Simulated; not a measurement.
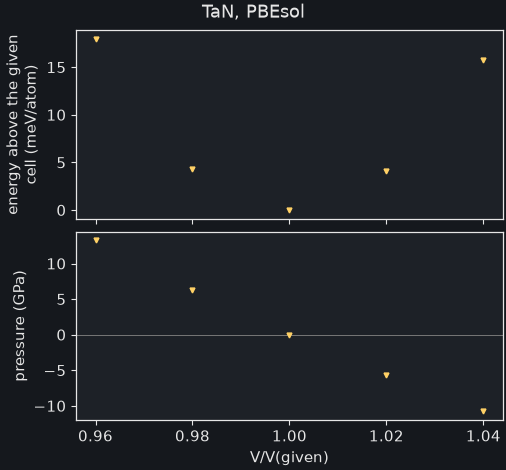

The figure shows the energy above the given cell and pressure against V/V(given) for TaN, space group P6/mmm (No. 191).

Cell as given: a = 5.200 Å, b = 5.200 Å, c = 2.907 Å, α = 90.00°, β = 90.00°, γ = 120.00°; 6 atoms.

Method: plane-wave density functional theory, PAW datasets, Gaussian smearing 0.05 eV: equation of state, the given zero-pressure cell scaled in volume with shape and atoms relaxed. Level: PBEsol, collinear spin. The state reached is without moments.

- exact exchange fraction: 0
- fraction rule: fixed
- exchange screening: 0 1/Å
- wave cutoff: 420 eV
- k mesh: 6×6×8

V(given) is 11.35 Å³/atom.

Where is the energy above the given cell lowest, and are there other minima?

Answer. The lowest computed point is at V/V(given) 1.00 (0.00 meV/atom), and no other minimum shows among the points.

How does the pressure vary with V/V(given)?

Answer. It falls from 13.26 GPa at V/V(given) 0.96 to −10.79 GPa at 1.04, and changes sign near 1.00.

Keep in mind: no spin-orbit coupling, which matters for these elements; in some of the runs the starting moments died away.

The computed values:

```json
{"V/V(given)": "0.96", "energy above the given cell (meV/atom)": "17.97", "pressure (GPa)": "13.26"}
{"V/V(given)": "0.98", "energy above the given cell (meV/atom)": "4.30", "pressure (GPa)": "6.29"}
{"V/V(given)": "1.00", "energy above the given cell (meV/atom)": "0.00", "pressure (GPa)": "0.01"}
{"V/V(given)": "1.02", "energy above the given cell (meV/atom)": "4.07", "pressure (GPa)": "-5.66"}
{"V/V(given)": "1.04", "energy above the given cell (meV/atom)": "15.75", "pressure (GPa)": "-10.79"}
```

Time and hardware: 5 of the runs behind this (PBEsol fixed-volume relaxation; inputs of 6 atoms) took 12 to 13 s of wall time each (median 12 s), on 4 threads of Arm Neoverse V1. Launch command: `dft run input.yaml --threads 4 --pin off --max-ram 8192MiB --backend cpu --events-out ev --progress --plain --runs-dir out`. The hosts were shared, so the times are rough. The program was a development build.
